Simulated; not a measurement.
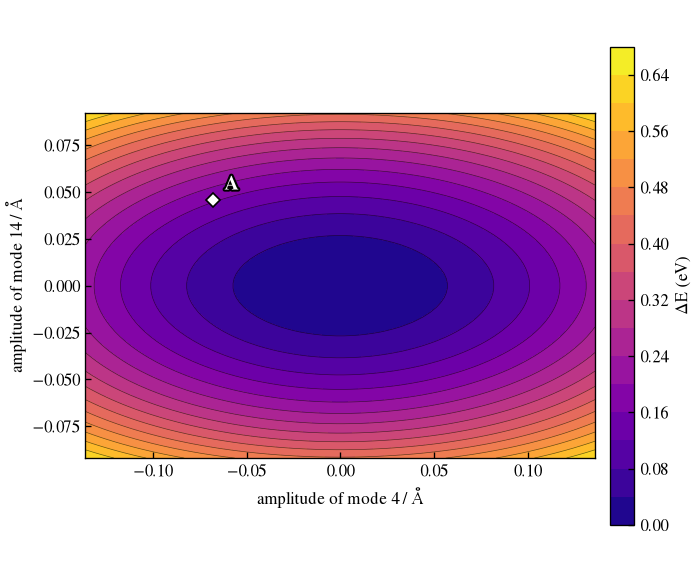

PtSe₂ (P-3m1, No. 164; 6 atoms in the cell). The energy is mapped over two normal modes frozen in (zone-centre modes of the 6-atom cell of this scan, which folds in the wave vector (0, 1/2, 0) of the primitive cell). The first coordinate is: amplitude of mode 4 (112 cm⁻¹), largest displacement; the second: amplitude of mode 14 (225 cm⁻¹), largest displacement. Nothing is relaxed (the cell and all other modes fixed). Grid: 5 × 5 points; 9 points were computed and 16 follow by symmetry. Points are written as (first, second). Energies: eV per cell, counted from the lowest grid point. Level of theory: DFT LDA+D3(BJ), scalar-relativistic, plane waves, PAW. Settings: cutoff 420 eV, k-mesh 10×10×6 in the order of the run's cell vectors, gaussian smearing 0.15 eV, no spin polarisation.

In the figure: filled contours, the point A. Between grid points the surface is interpolated.

Question: Which way does the force act at A, and how strong is it?

Answer: A, at (−0.068 Å, 0.046 Å), is not a stationary point. The computed force is 1.6 eV for each Å towards larger values of the first coordinate and 4.8 eV for each Å towards smaller values of the second coordinate.

PAW datasets: the set soft_1.

Time and hardware: the run behind this (6 atoms in its input) took 17 min (wall time) on 2 threads of Arm Neoverse N1. Launch command: `dft run input.yaml --threads 2 --pin off --max-ram 4096MiB --backend cpu --events-out ev --progress --plain --runs-dir out`. The host was shared, so the time is rough. The program was a development build.
